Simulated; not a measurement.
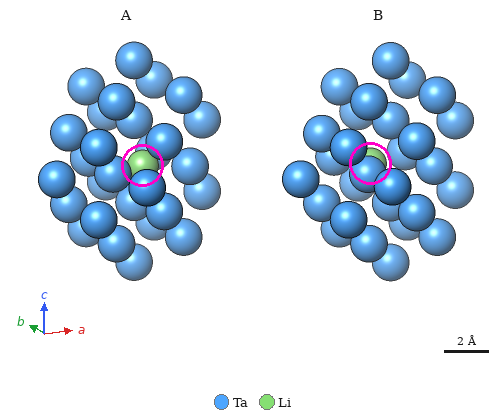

The two relaxed end points of a path for a defect cell of composition LiTa16 (17 atoms in the cell). A spheres-only model of the atoms within 4.8 Å of the middle of the path, seen slightly off an axis. The moving atom is ringed, with any periodic copies.

All numbers below come from DFT PBE, scalar-relativistic, plane waves, PAW.

Input
```yaml
crystal:
  lattice:
    - [6.6381247818, 0.0, 0.0]
    - [0.0, 6.6381247818, 0.0]
    - [0.0, 0.0, 6.6381247818]
  atoms:
    - { symbol: Ta, position: [-0.0393606165, -0.0238818161, 5.0029e-06] }
    - { symbol: Ta, position: [0.5393862947, -0.0239113937, 5.023e-06] }
    - { symbol: Ta, position: [0.0048041467, 0.4920489361, -4.9092e-06] }
    - { symbol: Ta, position: [-0.0018353007, 0.0007509156, 0.5000046905] }
    - { symbol: Ta, position: [0.2499952634, 0.2738889053, 0.2893571828] }
    - { symbol: Ta, position: [0.4952057298, 0.4920551515, -4.6905e-06] }
    - { symbol: Ta, position: [0.5018351115, 0.0007476883, 0.500005582] }
    - { symbol: Ta, position: [0.7499987481, 0.24925198, 0.2518384822] }
    - { symbol: Ta, position: [-0.0049605648, 0.5115019553, 0.4999894102] }
    - { symbol: Ta, position: [0.2500018242, 0.7579517283, 0.2451972502] }
    - { symbol: Ta, position: [0.2499946498, 0.2739215559, 0.7106039887] }
    - { symbol: Ta, position: [0.5049590459, 0.5115006707, 0.4999896452] }
    - { symbol: Ta, position: [0.7500070313, 0.7385042246, 0.2549573674] }
    - { symbol: Ta, position: [0.7499982675, 0.2492523117, 0.7481593255] }
    - { symbol: Ta, position: [0.2500012519, 0.757946998, 0.7548019755] }
    - { symbol: Ta, position: [0.7500068606, 0.7385063422, 0.7450415696] }
    - { symbol: Li, position: [0.2500367903, 0.1250083227, -4.71888e-05] }
basis:
  ecutwfc: 420
  xc_grid: 2
kpoints:
  mp_grid: { grid: [4, 4, 4], shift: [0.5, 0.5, 0.5] }
hamiltonian:
  xc: pbe
scf:
  occupations: { method: gaussian, width: 0.1 }
output:
  forces: true
neb:
  images: 5
  f_tol: 0.05
  max_iterations: 70
  order_check: false
  final_atoms:
    - { symbol: Ta, position: [-0.0238818161, -0.0393606165, 5.0029e-06] }
    - { symbol: Ta, position: [0.4920489361, 0.0048041467, -4.9092e-06] }
    - { symbol: Ta, position: [-0.0239113937, 0.5393862947, 5.023e-06] }
    - { symbol: Ta, position: [0.0007509156, -0.0018353007, 0.5000046905] }
    - { symbol: Ta, position: [0.2738889053, 0.2499952634, 0.2893571828] }
    - { symbol: Ta, position: [0.4920551515, 0.4952057298, -4.6905e-06] }
    - { symbol: Ta, position: [0.5115019553, -0.0049605648, 0.4999894102] }
    - { symbol: Ta, position: [0.7579517283, 0.2500018242, 0.2451972502] }
    - { symbol: Ta, position: [0.0007476883, 0.5018351115, 0.500005582] }
    - { symbol: Ta, position: [0.24925198, 0.7499987481, 0.2518384822] }
    - { symbol: Ta, position: [0.2739215559, 0.2499946498, 0.7106039887] }
    - { symbol: Ta, position: [0.5115006707, 0.5049590459, 0.4999896452] }
    - { symbol: Ta, position: [0.7385042246, 0.7500070313, 0.2549573674] }
    - { symbol: Ta, position: [0.757946998, 0.2500012519, 0.7548019755] }
    - { symbol: Ta, position: [0.2492523117, 0.7499982675, 0.7481593255] }
    - { symbol: Ta, position: [0.7385063422, 0.7500068606, 0.7450415696] }
    - { symbol: Li, position: [0.1250083227, 0.2500367903, -4.71888e-05] }
```

Command:
```bash
dft run input.yaml --threads 4 --pin off --max-ram 10240MiB --backend cpu --events-out ev --progress --plain --runs-dir out
```

Q: Predict the minimum-energy path and its barrier.

A: The barrier is about 0.089 eV in both directions, with image 3 at the top; the ends have the same energy. The Li atom travels furthest, 1.17 Å from end to end, along [−1 1 0], on a path that bends up to 0.15 Å away from the straight line. At the highest image its nearest neighbour (Ta) is 2.07 Å away, against 2.16 Å at the start, and the surrounding atoms stand up to 0.16 Å off the mean of their end positions. The band converged in 5 iterations, with a climbing image at the top.

Energies of the converged images:

| image | path (Å) | E (eV) |
| --- | --- | --- |
| 0 | 0.00 | 0.000 |
| 1 | 0.24 | 0.024 |
| 2 | 0.49 | 0.068 |
| 3 | 0.73 | 0.089 |
| 4 | 0.97 | 0.068 |
| 5 | 1.22 | 0.024 |
| 6 | 1.46 | 0.000 |

The geometry at the top of the path:

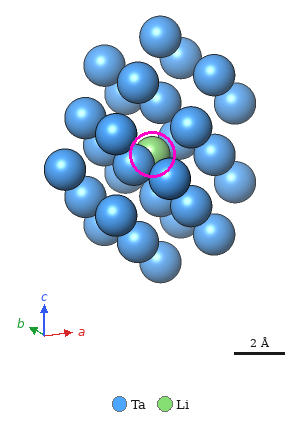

Limits of the set-up: the periodic images lie only 6.6 Å apart, so the values are limited by the cell's size.

The PBE path search behind this (17 atoms in its input) needed 9.1 min of wall time on 4 threads of Intel Xeon 6975P-C (Granite Rapids), with a peak memory of 4.6 GiB. The host was shared, so the time is rough. The program was a development build.
